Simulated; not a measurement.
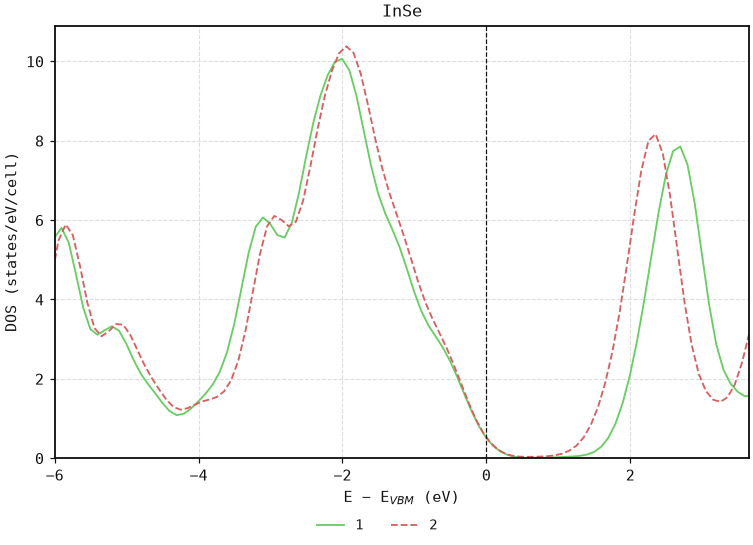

Total densities of states of InSe, space group P-6m2, 8 atoms in the cell (a = 4.047 Å, c = 18.052 Å (hexagonal axes)), by two methods on the same cell. The DOS curves are built from the levels of the k mesh with Gaussians 0.55 eV wide, which also blur the band edges; ripples of that width can come from the mesh. Each is counted from its own valence-band top.

Question: Which curve is which? The methods: r2SCAN, BLYP.

Answer: 1 is r2SCAN; 2 is BLYP. r2SCAN gives a gap of 1.14 eV and BLYP gives a gap of 0.65 eV.

Settings. r2SCAN: built-in PAW, no spin polarisation, no spin-orbit coupling, 8×8×2 k mesh, 500 eV cutoff, Fermi-Dirac smearing of 0.05 eV. BLYP: built-in PAW, no spin polarisation, no spin-orbit coupling, 8×8×2 k mesh, 420 eV cutoff, Fermi-Dirac smearing of 0.05 eV.

Gaps are the smallest over all k points computed. The cell is at −0 GPa in r2SCAN and 4 GPa in BLYP. Spin-orbit coupling is left out, which matters for In and Se. The PAW data sets were made with another functional. LDA, GGA and most meta-GGA functionals understate gaps. Most measured crystals of this composition in the Crystallography Open Database have another space group (No. 160).

Wall time of the runs with 8 atoms in the input: BLYP band structure, 46 s on 4 threads of Arm Neoverse V1; r2SCAN band structure, 2.4 min on 4 threads of Intel Xeon at 2.5 GHz (Skylake/Cascade Lake). This isn't a like-for-like benchmark. The hosts were shared, and the program was a development build.
